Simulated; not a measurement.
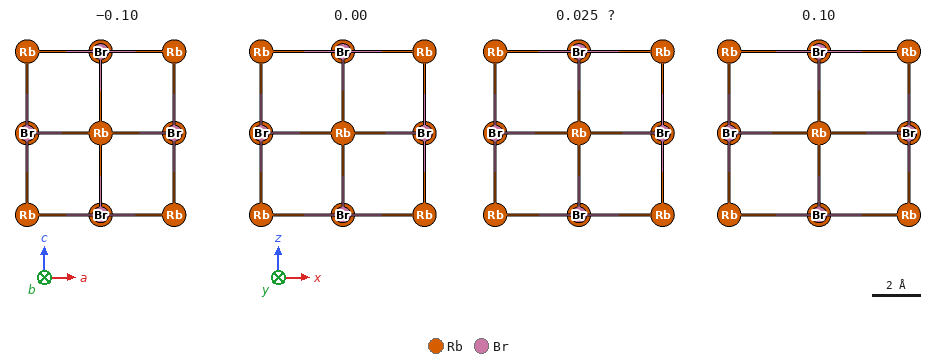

Energy scan for solid RbBr (Fm-3m), in which the cell is strained along x alone, with the atoms kept at their fractional coordinates. x, y and z are the Cartesian axes of the input. A ball-and-stick model of the conventional cell (4 times the calculation's cell), seen along the b axis. Lengths and directions refer to the drawn axes.

The calculation used DFT LDA, scalar-relativistic, plane waves, PAW. Settings: plane-wave cutoff 420 eV; k-point mesh 6 × 6 × 6; occupations gaussian; smearing width 0.05 eV; no spin polarisation. Energies (free energies at the smearing named) are counted from the cell as listed in its source, which wasn't relaxed.

```csv
strain,ΔE (meV/atom)
−0.1000,33.4
−0.0750,8.0
−0.0500,−3.5
−0.0250,−5.2
0.0000,0.0
0.0250,?
0.0500,22.3
0.0750,36.6
0.0875,44.2
0.1000,51.8
```

Fill in the missing row.

Answer. A straight line between the two neighbours gives 11.2 meV/atom. A cubic through the four nearest rows (−0.0250, 0.0000, 0.0500, 0.0750) gives, with Lagrange weights, (−0.1667)(−5.2) + (0.6667)(0.0) + (0.6667)(22.3) + (−0.1667)(36.6) = 9.6 meV/atom. The calculation gives 9.7 meV/atom, so the cubic is 0.1 meV/atom too low and the straight line 1.5 meV/atom too high, as the curve bends upwards here.

The whole profile:

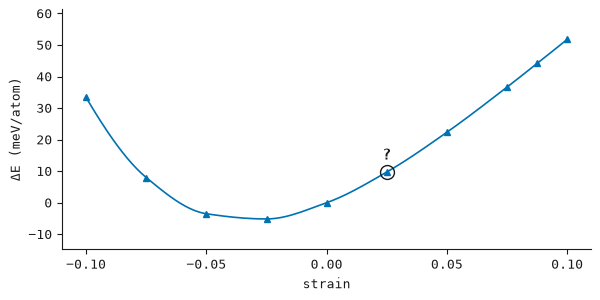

Cost: 10 of the runs behind this (LDA single point; inputs of 2 atoms) took 1 to 1.8 s of wall time each (median 1.2 s), on one thread (processor not recorded). Launch command: `dft run input.yaml --threads 1 --pin off --max-ram 1228MiB --backend cpu --events-out ev --progress --plain --runs-dir out`. The program was a development build.
